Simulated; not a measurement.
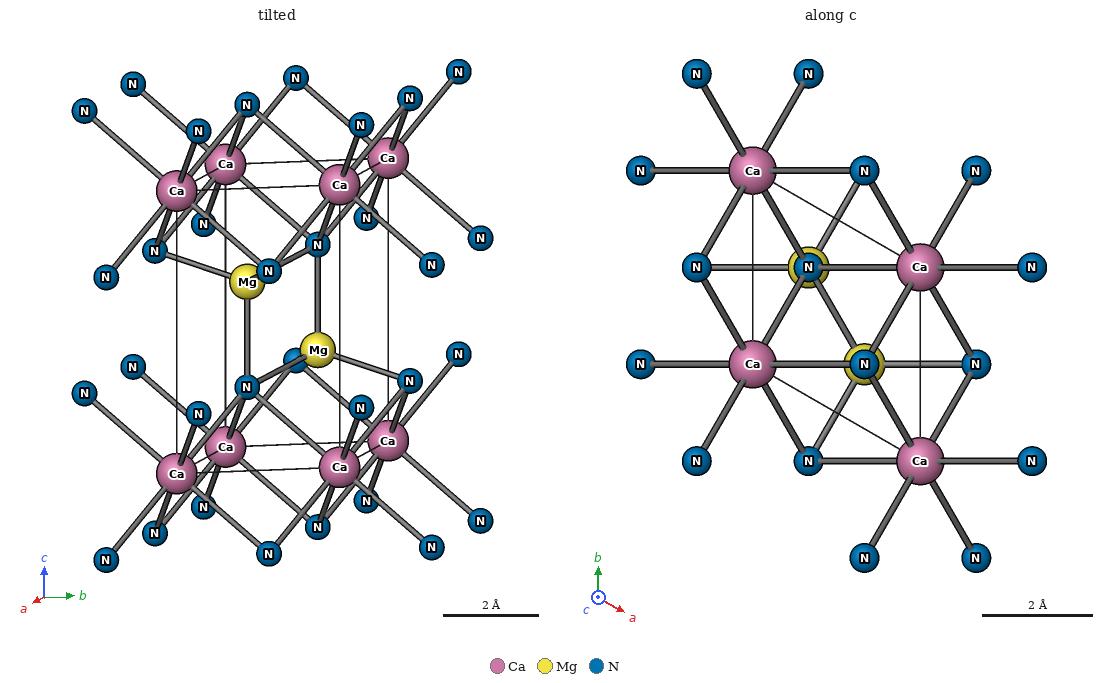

Ball-and-stick drawing of the structure, looking slightly off an axis and along the c axis. Lines trace the edges of the conventional unit cell. Some atoms of the next cells are drawn as well. Cell: a = 3.53 Å, b = 3.53 Å, c = 6.05 Å, α = 90.00°, β = 90.00°, γ = 120.00°.

It goes back to a structure listed in the Materials Project. Earlier steps of the study may have refined or changed the cell and positions. A calculation with the program used it as input.

In words:

The stoichiometry is CaMg2N2. It takes space group P-3m1 (No. 164) on a primitive hexagonal lattice. The structure is of the kind named CaAl₂Si₂ type. The cell comprises 1 formula unit: 1 Ca, 2 Mg, 2 N. Ca is linked to six N in a distorted octahedral arrangement at about 2.6 Å. Mg is surrounded by four N in a distorted tetrahedral arrangement at about 2.1 to 2.3 Å. The N atoms are each bonded to four Mg and three Ca (about 2.1 to 2.3 Å to Mg, 2.6 Å to Ca). With all bonds counted the structure is a three-dimensional framework. Leaving out the bonds to Ca, what remains is MgN layers parallel to (001).

Setup: DFT r2SCAN, scalar-relativistic, plane waves, PAW; a plane-wave cutoff of 500 eV, a 9×9×4 k-point grid, Gaussian smearing of 0.02 eV, no spin polarisation.

Predict the gap.

A semiconductor at this level, with a gap of 2.77 eV, direct.

Give the Bader charge of each element.

Ca +1.43 e; Mg +1.64 e; N -2.36 e.

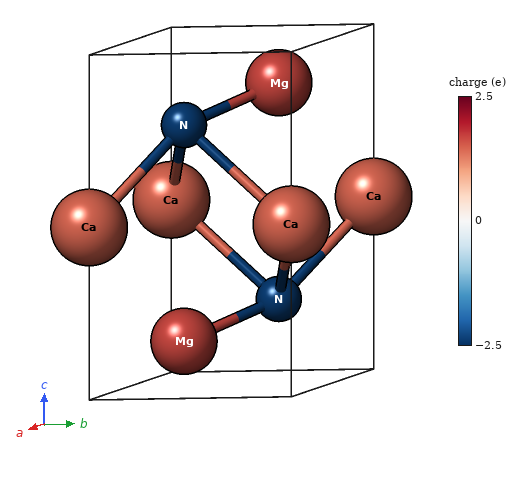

The atoms coloured by those charges. The run's cell of 5 atoms is drawn, so axes and origin can differ from the first picture.

Is the structure relaxed at this level of theory?

Yes. All forces vanish to within 0.01 eV/Å. The pressure is 0.0 GPa, close to zero.

The r2SCAN single point behind this (5 atoms in its input) took 1.7 min on one thread of Arm Neoverse N1. The command was `dft run input.yaml --threads 1 --pin off --max-ram 2560MiB --backend cpu --events-out ev --progress --plain --runs-dir out`. The host was shared, and the program was a development build.
